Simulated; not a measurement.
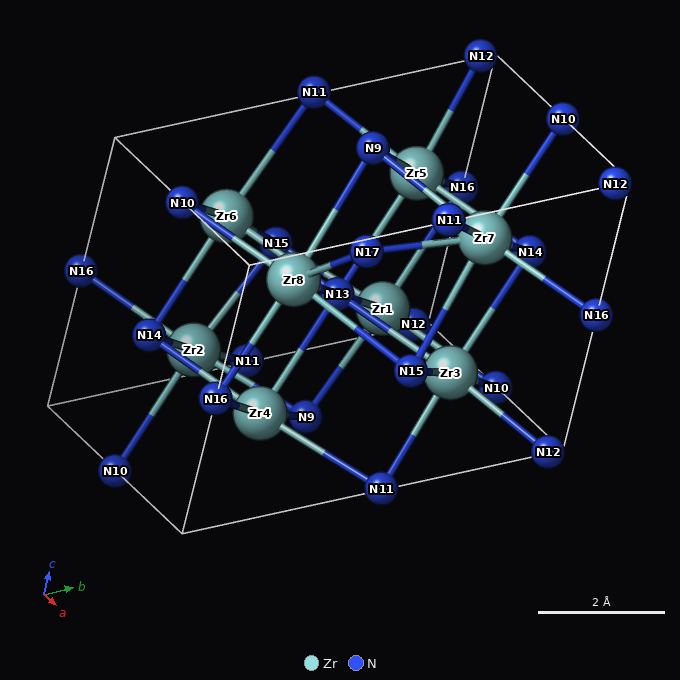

The starting structure (ball-and-stick view of the cell of the calculation, seen slightly off an axis; atoms are numbered from 1 in the order of the input).

**Nudged elastic band, with input and output: Zr₈N₉ (part 1 of 2)**

System: Zr₈N₉ (defect cell, 17 atoms in the cell).
Method: DFT PBE, scalar-relativistic, plane waves, PAW, no spin polarisation.

The structure derives from a Materials Project entry. It belongs to a series of runs on one base structure; here: climbing-image band for the jump of N by 2.29 A. Figures and captions count atoms from 1; the log counts them from 0 in places.

## The program's output
```
Warning: neb: disabling space-group detection — the band's intermediate images generally break the endpoint symmetry, so no spatial operation reduces the k-mesh or symmetrises the density, except that a semilocal band can use its path's symmetry ahead of convergence; time reversal is kept, so that k and −k are solved as one point where they differ and the mesh holds both, and exact exchange and, on two spinor components, a DFT+U term hold to it where the run has them: on two components no moment then forms, and a state that bears one, which a typed moment (crystal.atoms[].spin; refused beside efield: under a hybrid functional) reaches, can lie lower, under hf by electronvolts; crystal.symmetry.detect: false (a key that needs symmetry detection or time reversal refuses this as the deck is read) with time_reversal: false beside it drops time reversal too
Engine: dft, x86_64-unknown-linux-gnu
Pseudopotentials: kind: paw
Pseudopotential: Zr, paw, valence charge 12, recommended cutoff 420 eV (normal), Zr.paw
Pseudopotential: N, paw, valence charge 5, recommended cutoff 420 eV (normal), N.paw
Functional definition: PBE
  parameter kappa = 0.804
  parameter beta = 0.06672455060314922
  exchange = pbe_x(kappa = kappa, mu = beta*pi^2/3)
  correlation = pbe_c(beta = beta)
parallel-image band execution: 4 concurrent image workers
NEB image 0
Crystal: 17 atoms, lattice volume = 193.987 Å³
Basis set: ecut = 420 eV, 3767 PW (Γ), exchange–correlation on 90×90×90 points (8 copies of the dense FFT grid, shifted against one another)
Bands: 88, of which v1, the nominal top of the filled ones, is band 71 counted from 1 (70 counted from 0)
Symmetry: 1 space group operations
k-points: 36 of 64 (time reversal used)
Non-local potential: Zr, projectors of the file, l = 0: 3, l = 1: 2, l = 2: 2, l = 3: 2
Non-local potential: N, projectors of the file, l = 0: 2, l = 1: 2, l = 2: 1
PAW form: soft (Blöchl's): semilocal exchange-correlation on the pseudo side does not see the compensation charge
PAW one-centre angular grid: Zr, 590 points (default); XC on 64 Gauss nodes
PAW one-centre angular grid: N, 110 points (default); XC on 64 Gauss nodes
Initial density: superposition of atomic densities (neutral atoms: chi_scale 0, normalization atom), corrected by the library's trained network
Initial wavefunctions: pseudopotential atomic-orbital guess
Functional: x = pbe(κ = 0.804, μ = 0.2195149727645171), c = pbe(β = 0.06672455060314922)
SCF iter   1: F=—  HF=-36951.210709 eV  |F-HF|=—  |Δ(HF+E_count)|=         —  Δρ=6.28e-3  dr2=1.13e-1  ethr=1.77e-3  ⟨swp⟩=4.4  Hψ=11958  notcnv=0
preconditioner: auto → Kerker (q_TF=auto, 2.587 Å⁻¹)  [metal: Δε(μ)=0.033 eV  Ē_g=17.112 eV  σ=0.100 eV  W_gap=0.18  n_scr=58 (ndim 8)  ℏωp=29.8 eV  f_vac=0.000  D(μ)=12.37/eV (n_scr^D=136)]
SCF iter   2: F=—  HF=-36951.190580 eV  |F-HF|=—  |Δ(HF+E_count)|=   2.01e-2  Δρ=3.13e-3  dr2=2.11e-2  ethr=8.01e-5  ⟨swp⟩=2.2  Hψ=4460  notcnv=0  defer=6
SCF iter   3: F=—  HF=-36951.187207 eV  |F-HF|=—  |Δ(HF+E_count)|=   3.37e-3  Δρ=1.25e-3  dr2=5.40e-3  ethr=1.50e-5  ⟨swp⟩=2.2  Hψ=3987  notcnv=0  defer=6
SCF iter   4: F=—  HF=-36951.186267 eV  |F-HF|=—  |Δ(HF+E_count)|=   9.40e-4  Δρ=3.51e-4  dr2=1.88e-4  ethr=3.83e-6  ⟨swp⟩=2.0  Hψ=3873  notcnv=0  defer=6
SCF iter   5: F=—  HF=-36951.186248 eV  |F-HF|=—  |Δ(HF+E_count)|=   1.96e-5  Δρ=1.61e-4  dr2=6.31e-5  ethr=1.33e-7  ⟨swp⟩=2.0  Hψ=4190  notcnv=0  defer=6
SCF iter   6: F=—  HF=-36951.186509 eV  |F-HF|=—  |Δ(HF+E_count)|=   2.61e-4  Δρ=4.20e-5  dr2=2.28e-6  ethr=4.48e-8  ⟨swp⟩=2.0  Hψ=4182  notcnv=0  defer=6
SCF iter   7: F=—  HF=-36951.186510 eV  |F-HF|=—  |Δ(HF+E_count)|=   4.71e-7  Δρ=1.33e-5  dr2=4.10e-7  ethr=1.62e-9  ⟨swp⟩=2.0  Hψ=4174  notcnv=0  defer=6
SCF iter   8: F=-36951.186510 eV  HF=-36951.186510 eV  |F-HF|=1.47e-8  |Δ(HF+E_count)|=   4.56e-8  Δρ=4.70e-6  dr2=3.63e-8  ethr=7.09e-11  ⟨swp⟩=4.0  Hψ=9793  notcnv=0
SCF 1 converged in 8 iterations: F = -36951.186510 eV  dr2 = 3.63e-8
  greatest PAW one-centre occupation: 0.996 electrons in one spin orbital (limit 2), on the Zr atom at site 6 (counted from 0), in its partial waves of l = 0
NSCF: frozen V_eff on 36 k-points
NEB image 6
SCF iter   1: F=—  HF=-36951.211237 eV  |F-HF|=—  |Δ(HF+E_count)|=         —  Δρ=6.29e-3  dr2=1.13e-1  ethr=1.77e-3  ⟨swp⟩=4.4  Hψ=11981  notcnv=0
SCF iter   2: F=—  HF=-36951.190569 eV  |F-HF|=—  |Δ(HF+E_count)|=   2.07e-2  Δρ=3.13e-3  dr2=2.11e-2  ethr=8.02e-5  ⟨swp⟩=2.2  Hψ=4506  notcnv=0  defer=6
SCF iter   3: F=—  HF=-36951.187207 eV  |F-HF|=—  |Δ(HF+E_count)|=   3.36e-3  Δρ=1.25e-3  dr2=5.39e-3  ethr=1.50e-5  ⟨swp⟩=2.2  Hψ=4023  notcnv=0  defer=6
SCF iter   4: F=—  HF=-36951.186268 eV  |F-HF|=—  |Δ(HF+E_count)|=   9.39e-4  Δρ=3.49e-4  dr2=1.87e-4  ethr=3.82e-6  ⟨swp⟩=2.0  Hψ=3877  notcnv=0  defer=6
SCF iter   5: F=—  HF=-36951.186249 eV  |F-HF|=—  |Δ(HF+E_count)|=   1.89e-5  Δρ=1.61e-4  dr2=6.29e-5  ethr=1.33e-7  ⟨swp⟩=2.0  Hψ=4190  notcnv=0  defer=6
SCF iter   6: F=—  HF=-36951.186509 eV  |F-HF|=—  |Δ(HF+E_count)|=   2.61e-4  Δρ=4.19e-5  dr2=2.28e-6  ethr=4.46e-8  ⟨swp⟩=2.0  Hψ=4182  notcnv=0  defer=6
SCF iter   7: F=—  HF=-36951.186510 eV  |F-HF|=—  |Δ(HF+E_count)|=   4.71e-7  Δρ=1.33e-5  dr2=4.11e-7  ethr=1.61e-9  ⟨swp⟩=2.0  Hψ=4174  notcnv=0  defer=6
SCF iter   8: F=-36951.186510 eV  HF=-36951.186510 eV  |F-HF|=1.39e-8  |Δ(HF+E_count)|=   4.63e-8  Δρ=4.68e-6  dr2=3.56e-8  ethr=7.09e-11  ⟨swp⟩=4.0  Hψ=9793  notcnv=0
SCF 2 converged in 8 iterations: F = -36951.186510 eV  dr2 = 3.56e-8
[... from here on the iterations of each SCF are left out, up to the last one ...]
NSCF: frozen V_eff on 36 k-points
NEB end point (image 0): max|allowed force component| = 4.634e-3 eV/Å (the criterion of neb.relax_end_points is 1.000e-2)
NEB end point (image 6): max|allowed force component| = 4.633e-3 eV/Å (the criterion of neb.relax_end_points is 1.000e-2)
NEB image 1
preconditioner: auto → Kerker (q_TF=auto, 2.587 Å⁻¹)  [metal: Δε(μ)=0.015 eV  Ē_g=17.155 eV  σ=0.100 eV  W_gap=0.09  n_scr=58 (ndim 8)  ℏωp=29.8 eV  f_vac=0.000  D(μ)=6.03/eV (n_scr^D=58)]
SCF 3 converged in 8 iterations: F = -36949.516806 eV  dr2 = 8.83e-8
NEB image 2
preconditioner: auto → Kerker (q_TF=auto, 2.587 Å⁻¹)  [metal: Δε(μ)=0.018 eV  Ē_g=17.173 eV  σ=0.100 eV  W_gap=0.10  n_scr=58 (ndim 8)  ℏωp=29.8 eV  f_vac=0.000  D(μ)=6.00/eV (n_scr^D=50)]
SCF 4 converged in 9 iterations: F = -36945.810113 eV  dr2 = 2.09e-8
NEB image 3
preconditioner: auto → Kerker (q_TF=auto, 2.587 Å⁻¹)  [metal: Δε(μ)=0.017 eV  Ē_g=17.172 eV  σ=0.100 eV  W_gap=0.10  n_scr=58 (ndim 8)  ℏωp=29.8 eV  f_vac=0.000  D(μ)=9.65/eV (n_scr^D=88)]
SCF 5 converged in 9 iterations: F = -36943.813096 eV  dr2 = 1.73e-8
NEB image 4
preconditioner: auto → Kerker (q_TF=auto, 2.587 Å⁻¹)  [metal: Δε(μ)=0.017 eV  Ē_g=17.173 eV  σ=0.100 eV  W_gap=0.10  n_scr=58 (ndim 8)  ℏωp=29.8 eV  f_vac=0.000  D(μ)=6.00/eV (n_scr^D=50)]
SCF 6 converged in 9 iterations: F = -36945.810061 eV  dr2 = 2.10e-8
NEB image 5
preconditioner: auto → Kerker (q_TF=auto, 2.587 Å⁻¹)  [metal: Δε(μ)=0.016 eV  Ē_g=17.155 eV  σ=0.100 eV  W_gap=0.09  n_scr=58 (ndim 8)  ℏωp=29.8 eV  f_vac=0.000  D(μ)=6.03/eV (n_scr^D=58)]
SCF 7 converged in 8 iterations: F = -36949.516748 eV  dr2 = 8.94e-8
NEB iter   1: max|band force component| = 1.229e1 eV/Å  barrier→ = 7.3734 eV  barrier← = 7.3734 eV  Δτ_max = 0.2000 Å  (59 SCF iters)
NEB image 1
Initial density: handed on by an earlier stage of this run
Initial wavefunctions: those handed on with the density
preconditioner: auto → Kerker (q_TF=auto, 2.587 Å⁻¹)  [metal: Δε(μ)=0.045 eV  Ē_g=17.104 eV  σ=0.100 eV  W_gap=0.25  n_scr=58 (ndim 8)  ℏωp=29.8 eV  f_vac=0.000  D(μ)=5.37/eV (n_scr^D=26)]
SCF 8 converged in 9 iterations: F = -36950.257680 eV  dr2 = 9.25e-8
NEB image 2
preconditioner: auto → Kerker (q_TF=auto, 2.587 Å⁻¹)  [metal: Δε(μ)=0.030 eV  Ē_g=17.085 eV  σ=0.100 eV  W_gap=0.17  n_scr=58 (ndim 8)  ℏωp=29.8 eV  f_vac=0.000  D(μ)=5.13/eV (n_scr^D=26)]
SCF 9 converged in 10 iterations: F = -36948.297145 eV  dr2 = 2.04e-8
NEB image 3
preconditioner: auto → Kerker (q_TF=auto, 2.587 Å⁻¹)  [metal: Δε(μ)=0.012 eV  Ē_g=17.096 eV  σ=0.100 eV  W_gap=0.07  n_scr=58 (ndim 8)  ℏωp=29.8 eV  f_vac=0.000  D(μ)=6.94/eV (n_scr^D=58)]
SCF 10 converged in 10 iterations: F = -36947.620546 eV  dr2 = 1.68e-8
NEB image 4
SCF 11 converged in 10 iterations: F = -36948.297138 eV  dr2 = 2.05e-8
NEB image 5
SCF 12 converged in 9 iterations: F = -36950.257735 eV  dr2 = 9.24e-8
NEB iter   2: max|band force component| = 1.864e0 eV/Å  barrier→ = 3.5660 eV  barrier← = 3.5660 eV  Δτ_max = 0.1446 Å  (48 SCF iters)
[... from here on the SCF iterations and repeated set-up lines of each step are left out, up to the last step ...]
NEB image 1
SCF 13 converged in 9 iterations: F = -36950.548326 eV  dr2 = 2.26e-8
NEB image 2
SCF 14 converged in 9 iterations: F = -36948.921651 eV  dr2 = 7.05e-8
NEB image 3
SCF 15 converged in 9 iterations: F = -36948.379211 eV  dr2 = 5.21e-8
NEB image 4
SCF 16 converged in 9 iterations: F = -36948.921726 eV  dr2 = 7.04e-8
NEB image 5
SCF 17 converged in 9 iterations: F = -36950.548501 eV  dr2 = 2.26e-8
NEB iter   3: max|band force component| = 5.866e-1 eV/Å  barrier→ = 2.8073 eV  barrier← = 2.8073 eV  Δτ_max = 0.0299 Å  (45 SCF iters)
NEB image 1
SCF 18 converged in 8 iterations: F = -36950.564367 eV  dr2 = 5.06e-8
NEB image 2
SCF 19 converged in 8 iterations: F = -36948.982884 eV  dr2 = 3.46e-8
NEB image 3
SCF 20 converged in 7 iterations: F = -36948.451627 eV  dr2 = 9.32e-8
NEB image 4
SCF 21 converged in 8 iterations: F = -36948.983035 eV  dr2 = 3.48e-8
NEB image 5
SCF 22 converged in 8 iterations: F = -36950.564602 eV  dr2 = 5.06e-8
NEB iter   4: max|band force component| = 1.696e-1 eV/Å  barrier→ = 2.7349 eV  barrier← = 2.7349 eV  CI = image 3  Δτ_max = 0.0136 Å  (39 SCF iters)
NEB image 1
SCF 23 converged in 7 iterations: F = -36950.578280 eV  dr2 = 4.11e-8
NEB image 2
SCF 24 converged in 7 iterations: F = -36948.997611 eV  dr2 = 4.66e-8
NEB image 3
SCF 25 converged in 7 iterations: F = -36948.461439 eV  dr2 = 2.60e-8
NEB image 4
SCF 26 converged in 7 iterations: F = -36948.997658 eV  dr2 = 4.62e-8
NEB image 5
SCF 27 converged in 7 iterations: F = -36950.578469 eV  dr2 = 4.12e-8
NEB iter   5: max|band force component| = 5.356e-2 eV/Å  barrier→ = 2.7251 eV  barrier← = 2.7251 eV  CI = image 3  Δτ_max = 0.0040 Å  (35 SCF iters)
NEB image 1
preconditioner: auto → Kerker (q_TF=auto, 2.587 Å⁻¹)  [metal: Δε(μ)=0.018 eV  Ē_g=17.103 eV  σ=0.100 eV  W_gap=0.10  n_scr=58 (ndim 8)  ℏωp=29.8 eV  f_vac=0.000  D(μ)=6.49/eV (n_scr^D=58)]
SCF 28 converged in 6 iterations: F = -36950.580726 eV  dr2 = 7.60e-8
NEB image 2
preconditioner: auto → Kerker (q_TF=auto, 2.587 Å⁻¹)  [metal: Δε(μ)=0.011 eV  Ē_g=17.115 eV  σ=0.100 eV  W_gap=0.06  n_scr=58 (ndim 8)  ℏωp=29.8 eV  f_vac=0.000  D(μ)=4.72/eV (n_scr^D=26)]
SCF 29 converged in 6 iterations: F = -36948.999133 eV  dr2 = 6.84e-8
NEB image 3
preconditioner: auto → Kerker (q_TF=auto, 2.587 Å⁻¹)  [metal: Δε(μ)=0.037 eV  Ē_g=17.130 eV  σ=0.100 eV  W_gap=0.21  n_scr=58 (ndim 8)  ℏωp=29.8 eV  f_vac=0.000  D(μ)=4.67/eV (n_scr^D=26)]
SCF 30 converged in 6 iterations: F = -36948.462032 eV  dr2 = 6.74e-8
NEB image 4
SCF 31 converged in 6 iterations: F = -36948.999230 eV  dr2 = 6.81e-8
NEB image 5
iter 1 solved again at ethr=6.08e-7 eV; its pass at ethr=3.10e-3 eV (dr2=8.57e-4 eV) is discarded
SCF iter   1: F=—  HF=-36950.580894 eV  |F-HF|=—  |Δ(HF+E_count)|=         —  Δρ=4.45e-4  dr2=7.99e-4  ethr=6.08e-7  ⟨swp⟩=2.0  Hψ=11712  notcnv=0
SCF iter   2: F=—  HF=-36950.580771 eV  |F-HF|=—  |Δ(HF+E_count)|=   1.23e-4  Δρ=2.45e-4  dr2=2.94e-4  ethr=5.66e-7  ⟨swp⟩=1.1  Hψ=3171  notcnv=0
SCF iter   3: F=—  HF=-36950.580694 eV  |F-HF|=—  |Δ(HF+E_count)|=   7.74e-5  Δρ=1.30e-4  dr2=7.32e-5  ethr=2.09e-7  ⟨swp⟩=2.0  Hψ=4225  notcnv=0
SCF iter   4: F=—  HF=-36950.580941 eV  |F-HF|=—  |Δ(HF+E_count)|=   2.47e-4  Δρ=3.99e-5  dr2=3.66e-6  ethr=5.19e-8  ⟨swp⟩=2.0  Hψ=4404  notcnv=0
SCF iter   5: F=—  HF=-36950.580940 eV  |F-HF|=—  |Δ(HF+E_count)|=   8.25e-7  Δρ=1.11e-5  dr2=2.44e-7  ethr=2.59e-9  ⟨swp⟩=2.0  Hψ=4313  notcnv=0
SCF iter   6: F=-36950.580940 eV  HF=-36950.580940 eV  |F-HF|=5.86e-8  |Δ(HF+E_count)|=   2.44e-8  Δρ=5.62e-6  dr2=7.56e-8  ethr=7.09e-11  ⟨swp⟩=4.1  Hψ=9810  notcnv=0
SCF 32 converged in 6 iterations: F = -36950.580940 eV  dr2 = 7.56e-8
NEB image 1
NSCF: frozen V_eff on 36 k-points
NEB image 2
NSCF: frozen V_eff on 36 k-points
NEB image 4
NSCF: frozen V_eff on 36 k-points
NEB image 5
NSCF: frozen V_eff on 36 k-points
NEB image 3
NSCF: frozen V_eff on 36 k-points
the search or the solves at the SCF's close seem to have found levels that the self-consistency loop had missed (the run counts 2). By its estimate they hold under 1e-12 electrons; where the run keeps them, the occupations were computed again with them
NEB iter   6: max|band force component| = 2.525e-2 eV/Å  barrier→ = 2.7245 eV  barrier← = 2.7245 eV  CI = image 3  Δτ_max = 0.0000 Å  (30 SCF iters)
```

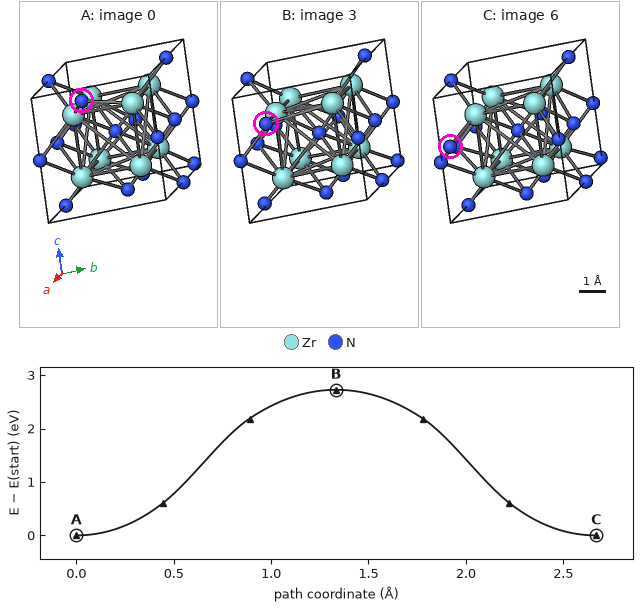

Images of the last band (counted from 0; ball-and-stick, reduced simulation cell, seen slightly off an axis), with the moving atom and its periodic copies ringed, above the energy along the path; the line is a cubic interpolation that uses the forces. The highest image is number 3, 2.724 eV above the start and 2.724 eV above the end (the climbing image); start and end have the same energy. The path is 2.67 Å long, and N17 moves most (2.29 Å). The band converged in 6 iterations.

```
SCF converged after 6 iterations
Free energy (F): -36948.462032 eV
Harris-Foulkes:  -36948.462032 eV  (|F-HF|=5.55e-8)
Internal energy: -36948.438855 eV  (E = F + TS)
E sigma→0 (E₀):  -36948.450443 eV
Entropy (-TS):   -0.023177 eV (-1.363 meV/atom)
Fermi energy:    17.984003 eV
--- Per-component energies (eV) ---
  E_band       = -128.246690
  E_kinetic    = 3894.026190
  E_local      = -5076.359810  (includes V_loc(G=0)·N_el)
  E_nonlocal   = 1034.962683
  E_hartree    = 1538.244220
  E_xc         = -1860.606126
  E_vxc        = -2250.897540  (∫ρ·V_xc dr)
  E_paw        = -24771.605879  (= ΣΔE_a)
  E_vpaw       = -806.467507  (= ΣTr[D̂ρ^β])
  E_aug_tail   = 0.001029  (compensation charges beyond the density's cutoff)
  E_ewald      = -11707.101162
  E_smearing   = -0.023177  (= −TS)
  E_closure    = -0.000000  (closes the sum)
  Σ components = -36948.462032   (vs F -36948.462032, Δ=0.00e0)
--- Forces (eV/Å), atoms counted from 1 ---
  atom   1  Zr     0.00000338     0.01047143    -0.00965799
  atom   2  Zr     0.00345666    -0.00431070    -0.00432515
  atom   3  Zr    -0.00001484    -0.00966579     0.01045712
  atom   4  Zr    -0.00389806     0.00403688     0.00402811
  atom   5  Zr     0.00391020     0.00408812     0.00405394
  atom   6  Zr     0.00001736    -0.01673727     0.01379845
  atom   7  Zr    -0.00344363    -0.00436054    -0.00432949
  atom   8  Zr     0.00000236     0.01376870    -0.01671531
  atom   9  N     -0.00298613    -0.00449860     0.00438757
  atom  10  N     -0.00000667     0.00177034     0.00173676
  atom  11  N     -0.00297895     0.00438218    -0.00448788
  atom  12  N      0.00002374    -0.02525880    -0.02525312
  atom  13  N      0.00001399    -0.00187493    -0.00186852
  atom  14  N      0.00297349     0.00438349    -0.00448615
  atom  15  N     -0.00001436     0.01305281     0.01299786
  atom  16  N      0.00297728    -0.00449735     0.00438583
  atom  17  N     -0.00003568     0.01511271     0.01514047
  max |Σ_I F_I| component: 1.38e-4 eV/Å
--- Band table (eV; the first three rows and the last of 36) ---
  k-point 0: bands = ["-31.6405", "-31.5555", "-31.5549", "-31.5114", "-31.4128", "-31.3863", "-31.2893", "-31.1166", "-10.8582", "-10.4539", "-10.3741", "-10.3561", "-10.3424", "-10.1521", "-10.1432", "-9.7640", "-9.6946", "-9.6248", "-9.6083", "-9.5851", "-9.4575", "-9.4247", "-9.4019", "-9.3871", "-9.3785", "-9.3082", "-9.2671", "-9.2422", "-9.1952", "-9.1901", "-9.1032", "-9.1002", "0.3483", "1.7394", "2.1750", "2.4177", "2.9123", "3.4776", "4.0255", "4.0321", "4.7686", "9.8226", "10.2323", "10.3035", "10.4096", "11.3289", "12.0870", "12.1851", "12.2010", "12.3107", "12.4074", "12.4342", "12.4504", "12.4915", "13.1347", "13.4009", "13.4173", "13.4433", "13.6181", "14.4339", "14.5719", "14.6869", "14.8083", "14.8994", "15.2028", "15.2069", "15.2305", "15.3929", "16.1000", "17.5531", "17.6041", "17.6994", "18.3746", "19.4599", "19.6935", "20.1206", "20.4593", "20.7059", "20.7637", "20.7746", "20.8122", "20.8261", "20.9745", "21.0376", "21.1080", "21.1410", "21.1667", "21.2059"]
```

A run of the PBE path search behind this (17 atoms in its input) took 6.6 min on 4 threads of Intel Xeon Platinum 8581C (Emerald Rapids), with a peak memory of 2.8 GiB. The command was `dft run input.yaml --threads 4 --pin off --max-ram 8192MiB --backend cpu --events-out ev --progress --plain --runs-dir out`. The host was shared with other jobs. The program was a development build.
